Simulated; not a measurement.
MoS₂

```
Mo S
1.0
     3.18507    0.00000    0.00000
    -1.59253    2.75835    0.00000
     0.00000    0.00000   15.69647
Mo S
2 4
Direct
  0.66667 0.33333 0.25000
  0.33333 0.66667 0.75000
  0.66667 0.33333 0.65045
  0.33333 0.66667 0.34955
  0.66667 0.33333 0.84955
  0.33333 0.66667 0.15045
```

Space group P6₃/mmc; a structure from a database of computed crystals, not necessarily the ambient phase; changed on purpose from its base cell (strain along c alone, the other axes held, atoms relaxed: +6.0 %); computed without spin polarisation.

The calculation used an electronic-structure code, DFT PBE, scalar-relativistic, plane waves, PAW.

Predict the valence pseudo-density and electron localisation function between the atoms.

Answer. Mo–S (2.41 Å): ρ at the midpoint is about 0.6 e/Å³; the ELF peaks at about 0.85 in the valence shell of S, 0.8 Å from its nucleus, and is about 0.45 at the midpoint.

Does the calculation give a band gap?

Answer. It is gapped, with a Kohn–Sham gap of 1.5 eV at the computed k-points, an upper bound to the gap of this method.

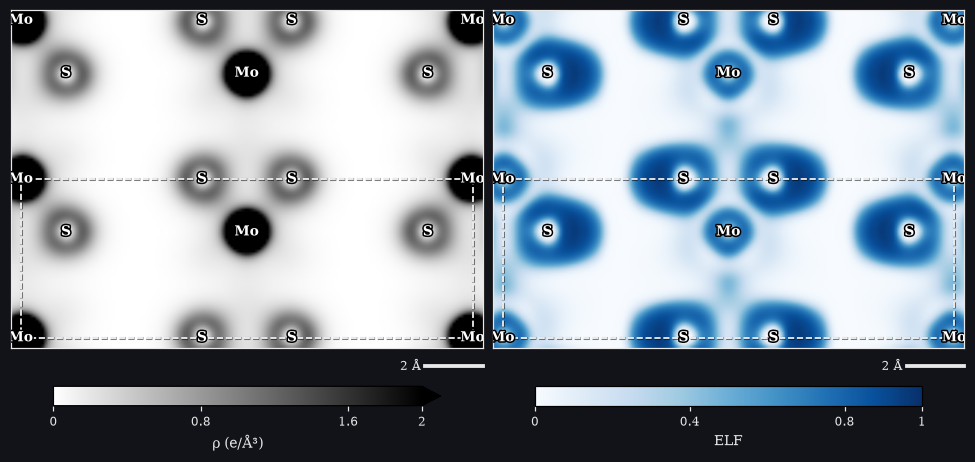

Computed valence pseudo-density and electron localisation function on the (110) plane of the conventional cell, in this order. 

Cost: the PBE relaxation behind this (6 atoms in its input) took 32 s on one thread of Arm Neoverse V2, with a peak memory of 0.46 GiB. Command: `dft run input.yaml --threads 1 --pin off --max-ram 2560MiB --backend cpu --events-out ev --progress --plain --runs-dir out`. The host was shared, so the time is rough. The program was a development build.
